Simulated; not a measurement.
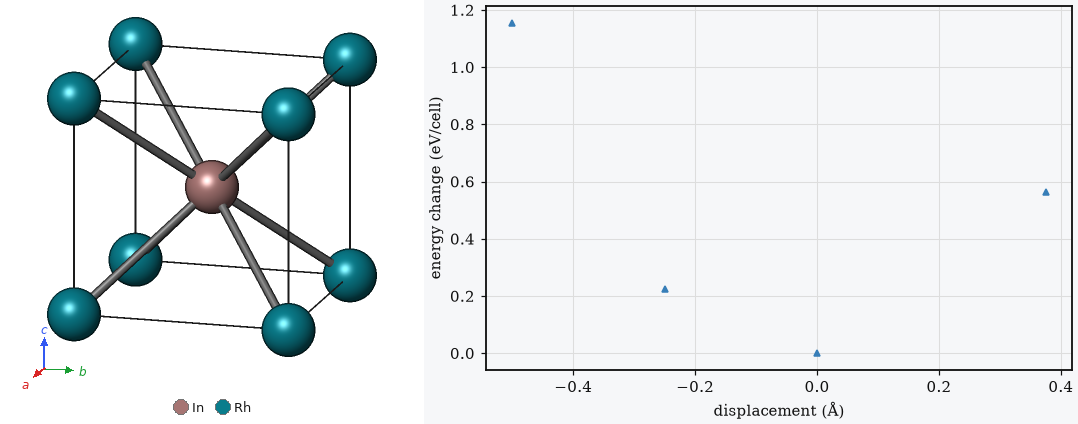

The picture above shows the energy change against displacement for InRh, space group Pm-3m (No. 221). The cell is drawn beside the plot.

Starting cell:
```
CELL_PARAMETERS angstrom
3.19600 0.00000 0.00000
0.00000 3.19600 0.00000
0.00000 0.00000 3.19600
ATOMIC_POSITIONS crystal
In 0.50000 0.50000 0.50000
Rh 0.00000 0.00000 0.00000
```

Computed with an electronic-structure code: all atoms of one element of a crystal moved along a line, all else fixed, by plane-wave density functional theory with PAW datasets, free energies less that of the undisturbed cell, pressure positive in compression; scalar-relativistic. Level: PBE, no spin polarisation.

- wave cutoff: 420 eV
- k mesh: 16×16×16
- occupations: Gaussian
- smearing width: 0.15 eV
- k shift: (0, 0, 0) (mesh steps)
- start: as given
- moved element: In
- direction: (−0.5774, −0.5774, −0.5774) (Cartesian unit vector)

From this curve and the settings, what does the calculation give for the force along the direction (sum over moved atoms) and pressure at the same points?

The force along the direction (sum over moved atoms) falls from 6.11 eV/Å at displacement −0.500 Å to −3.57 eV/Å at 0.375 Å, and changes sign near 0.00 Å. The pressure goes from 26.9 GPa at displacement −0.500 Å to 17.1 GPa at 0.375 Å, not monotonically, with a low of 6.4 GPa at 0.000 Å.

```tsv
displacement (Å)	force along the direction (sum over moved atoms) (eV/Å)	pressure (GPa)
-0.500	6.11	26.9
-0.250	1.96	10.9
0.000	0.00	6.4
0.375	-3.57	17.1
```

Note: reference crystal is not relaxed.

Timing: 4 of the runs behind this (PBE single point; inputs of 2 atoms) took 3.9 to 17 s of wall time each, on one thread (processor not recorded). Launch command: `dft run input.yaml --threads 1 --pin off --max-ram 1228MiB --backend cpu --events-out ev --progress --plain --runs-dir out`. The program was a development build.
